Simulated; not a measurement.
# Geometry relaxation of MoSi2 (part 2 of 2)

MoSi2 (slab, 6 atoms in the cell); DFT PBE, scalar-relativistic, plane waves, PAW, PAW set soft_1, no spin polarisation; cutoff 420 eV, 9×9×1 k-mesh, Gaussian smearing of 0.1 eV. The structure derives from an entry of the Crystallography Open Database. The input holds or restrains some coordinates.

Geometry of the input (Å; fractional positions):
```
3.2170  0.0000  0.0000
0.0000  3.2170  0.0000
0.0000  0.0000  20.5332
Si 0.0000  0.0000  0.3409
Mo 0.5000  0.5000  0.4041
Si 0.0000  0.0000  0.4674
Si 0.5000  0.5000  0.5326
Mo 0.0000  0.0000  0.5959
Si 0.5000  0.5000  0.6591
```

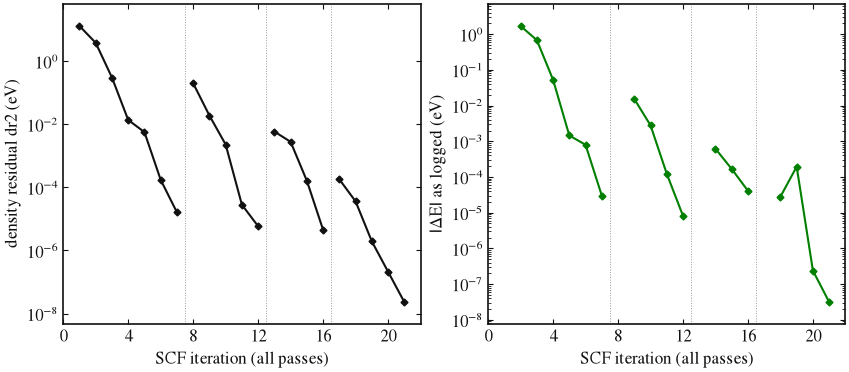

Fig. 1: Convergence of the self-consistent field: density residual dr2 and size of the energy change against the SCF iteration. The dotted lines part the SCF passes of the relaxation: geometry steps, rejected trials and re-solves on a re-selected basis. The passes take 7, 5, 4 and 5 iterations.

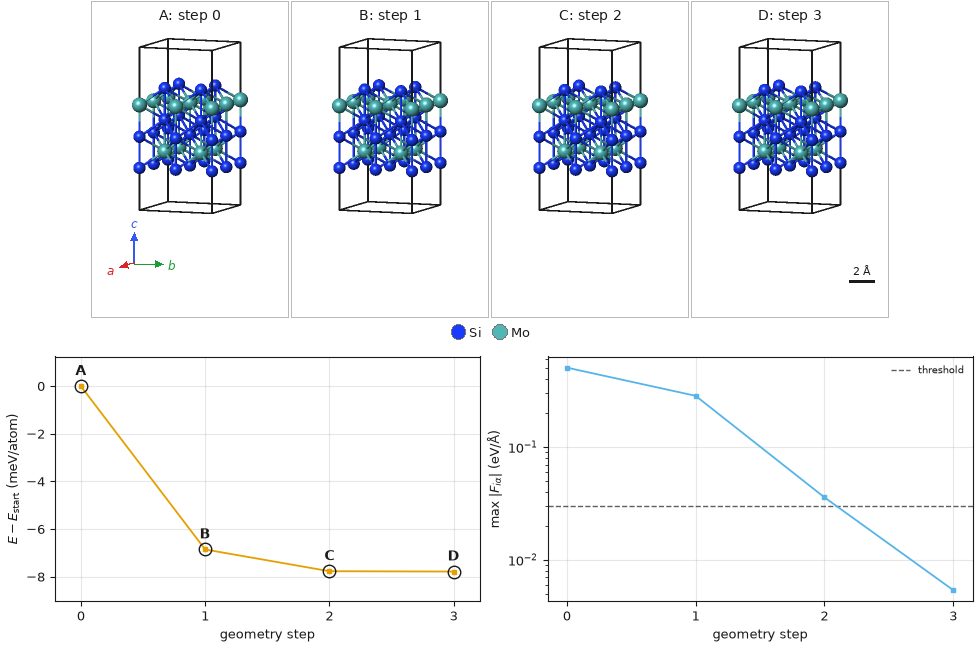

Fig. 2: Frames of the restrained relaxation (ball-and-stick view of the 2 × 2 repeat of the cell, with the vacuum cut short, seen slightly off an axis) above the curves, on which the letters mark them (the first geometry is step 0 here and step 1 in the log).

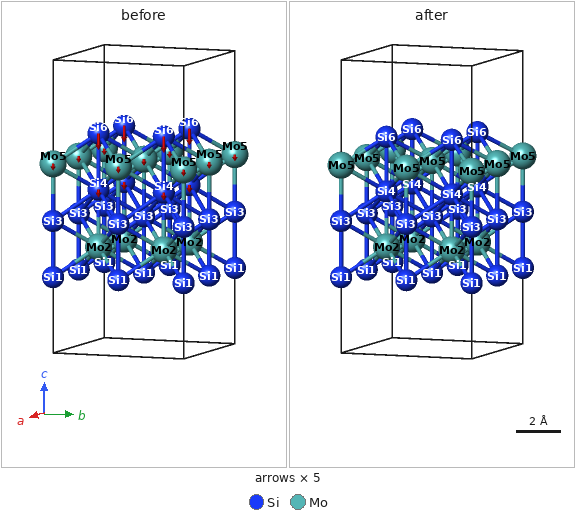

Fig. 3: Before (left) and after (right) the restrained relaxation, at one scale (ball-and-stick view of the 2 × 2 repeat of the cell, with the vacuum cut short, seen slightly off an axis). The red arrows give the displacements, magnified 5 times. After 3 geometry steps the energy has fallen by 7.8 meV per atom. The largest force component left free by the constraints goes from 0.51 to 0.0054 eV/Å. The atom that moves furthest is Si6 (0.15 Å). Largest moves by element: Si 0.15 Å, Mo 0.06 Å. The cell doesn't change. Among the contacts that change: Si4–Si6 2.597 → 2.516 Å, Mo2–Si4 2.638 → 2.564 Å, Si3–Mo5 2.638 → 2.577 Å, Mo5–Si6 2.619 → 2.574 Å. Among the angles that change: Mo5–Si6–Mo5 120.6° → 124.2°. (Atoms are counted from 1 in the order of the input.)

```
SCF converged after 5 iterations
Free energy (F): -12455.364548 eV
Harris-Foulkes:  -12455.364548 eV  (|F-HF|=1.01e-8)
Internal energy: -12455.346048 eV  (E = F + TS)
E sigma→0 (E₀):  -12455.355298 eV
Entropy (-TS):   -0.018501 eV (-3.083 meV/atom)
Fermi energy:    3.238610 eV
Dipole field:    D = 0.005447 V/Å  (p = 0.006396 e·Å, saw-weighted, corrected)
Work function:   Φ+ = 4.4464 eV   Φ− = 4.5583 eV
Levels:          The Fermi level and band energies are counted from a zero that moves with the ramp; work functions are not
--- Per-component energies (eV) ---
  E_band       = -634.464238
  E_kinetic    = 1014.619598
  E_local      = -26042.587173  (includes V_loc(G=0)·N_el)
  E_nonlocal   = 387.835995
  E_hartree    = 12482.901539
  E_xc         = -581.299404
  E_vxc        = -634.454396  (∫ρ·V_xc dr)
  E_paw        = -8469.642310  (= ΣΔE_a)
  E_vpaw       = -325.685621  (= ΣTr[D̂ρ^β])
  E_aug_tail   = 0.000267  (compensation charges beyond the density's cutoff)
  E_efield     = 0.000017  (sawtooth field / dipole correction)
  E_vefield    = 0.009701  (∫n·V_field dr)
  E_ewald      = 8752.825424
  E_smearing   = -0.018501  (= −TS)
  E_closure    = -0.000000  (closes the sum)
  Σ components = -12455.364548   (vs F -12455.364548, Δ=0.00e0)
--- Forces (eV/Å), atoms counted from 1 ---
  atom   1  Si     0.00000000    -0.00000000     0.51115234
  atom   2  Mo    -0.00000000     0.00000000    -0.20392596
  atom   3  Si    -0.00000000     0.00000000    -0.30837746
  atom   4  Si     0.00000000     0.00000000     0.00538656
  atom   5  Mo    -0.00000000    -0.00000000    -0.00187781
  atom   6  Si    -0.00000000    -0.00000000    -0.00237334
  max |Σ_I F_I| component: 1.57e-5 eV/Å
--- Band table (eV; the first three rows and the last of 15) ---
  k-point 0: bands = ["-57.2981", "-57.2762", "-31.4233", "-31.4084", "-31.3876", "-31.3876", "-31.3430", "-31.3430", "-9.4618", "-7.2597", "-5.8270", "-2.8241", "-1.5970", "0.0553", "0.3641", "1.2038", "1.2038", "1.5474", "2.6278", "2.6278", "3.7350", "3.9136", "4.0448", "4.3951", "4.3951", "4.8118", "6.1977", "6.1977"]
  k-point 1: bands = ["-57.2960", "-57.2742", "-31.4196", "-31.4169", "-31.4053", "-31.3847", "-31.3716", "-31.3402", "-9.2817", "-7.0659", "-5.6974", "-2.8095", "-1.4552", "-0.2287", "0.3439", "0.8832", "1.2918", "1.4483", "2.3611", "2.6550", "3.0184", "3.2283", "3.9858", "4.4943", "4.8377", "5.2377", "5.6203", "6.9888"]
  k-point 2: bands = ["-57.2910", "-57.2692", "-31.4903", "-31.4437", "-31.4095", "-31.3977", "-31.3775", "-31.3332", "-8.7547", "-6.5164", "-5.3315", "-2.9945", "-1.1893", "-1.0634", "0.0585", "0.6094", "1.3339", "1.4313", "1.8810", "2.0702", "2.3639", "2.9557", "3.9230", "4.3134", "4.8470", "5.1403", "6.1995", "6.7606"]
  k-point 14: bands = ["-57.2652", "-57.2438", "-31.5891", "-31.5882", "-31.5411", "-31.5402", "-31.3644", "-31.3590", "-5.7712", "-5.4448", "-3.4449", "-2.8556", "-1.9612", "-1.0526", "-0.3620", "-0.3268", "-0.2546", "0.0575", "1.3264", "1.6583", "1.7585", "1.8352", "4.2609", "4.4380", "5.5093", "5.7170", "6.3369", "7.3396"]
--- Relaxed structure (4 steps of the walk, 4 accepted, 0 SCFs on fresh bases) ---
  F+E_penalty+E_count = -12455.36454843 eV   max|allowed force component| = 5.387e-3 eV/Å
  atoms:
    - { symbol: Si, position: [0.0, 0.0, 0.3409104878] }
    - { symbol: Mo, position: [0.49999999999999994, 0.49999999999999994, 0.4041405081] }
    - { symbol: Si, position: [0.0, 0.0, 0.46737052850000005] }
    - { symbol: Si, position: [0.49999999999999994, 0.49999999999999994, 0.5290198126186653] }
    - { symbol: Mo, position: [-3.711499421479519e-18, -1.0177524608430813e-33, 0.5928666023720983] }
    - { symbol: Si, position: [0.49999999999999994, 0.49999999999999994, 0.6515674602830372] }
```

Trajectory as extended XYZ (Å, eV, eV/Å), 4 frames, from step=1 to step=4:
```
6
Lattice="3.2170 0.0000 0.0000 0.0000 3.2170 0.0000 0.0000 0.0000 20.5332" Properties=species:S:1:pos:R:3:forces:R:3 step=1 energy=-12455.31787
Si    0.0000    0.0000    7.0000    0.0000   0.0000   0.5079
Mo    1.6085    1.6085    8.2983    0.0000   0.0000   0.0707
Si    0.0000    0.0000    9.5966    0.0000   0.0000   0.0357
Si    1.6085    1.6085   10.9366    0.0000   0.0000  -0.0357
Mo    0.0000    0.0000   12.2349    0.0000   0.0000  -0.0707
Si    1.6085    1.6085   13.5332    0.0000   0.0000  -0.5079
6
Lattice="3.2170 0.0000 0.0000 0.0000 3.2170 0.0000 0.0000 0.0000 20.5332" Properties=species:S:1:pos:R:3:forces:R:3 step=2 energy=-12455.35899
Si    0.0000    0.0000    7.0000    0.0000   0.0000   0.5260
Mo    1.6085    1.6085    8.2983    0.0000   0.0000  -0.1994
Si    0.0000    0.0000    9.5966    0.0000   0.0000  -0.2860
Si    1.6085    1.6085   10.8830    0.0000   0.0000  -0.1788
Mo    0.0000    0.0000   12.1634    0.0000   0.0000   0.2854
Si    1.6085    1.6085   13.4079    0.0000   0.0000  -0.1462
6
Lattice="3.2170 0.0000 0.0000 0.0000 3.2170 0.0000 0.0000 0.0000 20.5332" Properties=species:S:1:pos:R:3:forces:R:3 step=3 energy=-12455.36446
Si    0.0000    0.0000    7.0000    0.0000   0.0000   0.5132
Mo    1.6085    1.6085    8.2983    0.0000   0.0000  -0.2085
Si    0.0000    0.0000    9.5966    0.0000   0.0000  -0.3194
Si    1.6085    1.6085   10.8631    0.0000   0.0000  -0.0359
Mo    0.0000    0.0000   12.1702    0.0000   0.0000   0.0340
Si    1.6085    1.6085   13.3758    0.0000   0.0000   0.0165
6
Lattice="3.2170 0.0000 0.0000 0.0000 3.2170 0.0000 0.0000 0.0000 20.5332" Properties=species:S:1:pos:R:3:forces:R:3 step=4 energy=-12455.36455
Si    0.0000    0.0000    7.0000    0.0000   0.0000   0.5112
Mo    1.6085    1.6085    8.2983    0.0000   0.0000  -0.2039
Si    0.0000    0.0000    9.5966    0.0000   0.0000  -0.3084
Si    1.6085    1.6085   10.8625    0.0000   0.0000   0.0054
Mo    0.0000    0.0000   12.1735    0.0000   0.0000  -0.0019
Si    1.6085    1.6085   13.3788    0.0000   0.0000  -0.0024
```

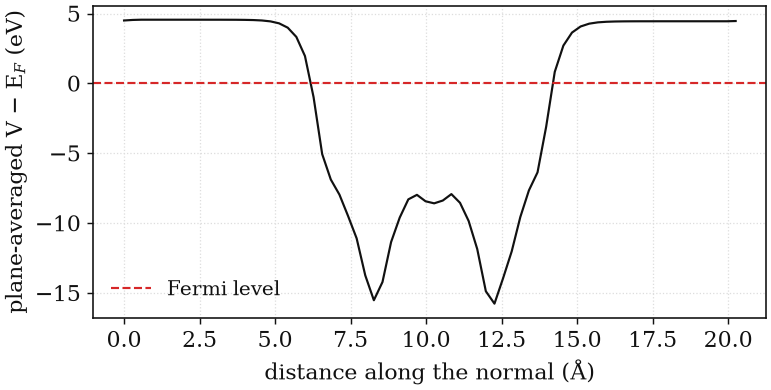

Fig. 4: Plane average of the electrostatic potential energy of an electron across the cell, from the Fermi level. The vacuum level lies 4.45 eV above the Fermi level on the upper side and 4.56 eV on the lower.

Timing: a run of the PBE relaxation behind this (6 atoms in its input) needed 18 s of wall time on one thread of Intel Xeon 6975P-C (Granite Rapids), with a peak memory of 0.48 GiB. Command: `dft run input.yaml --threads 1 --pin off --max-ram 3072MiB --backend cpu --events-out ev --progress --plain --runs-dir out`. The host was shared, and the program was a development build.
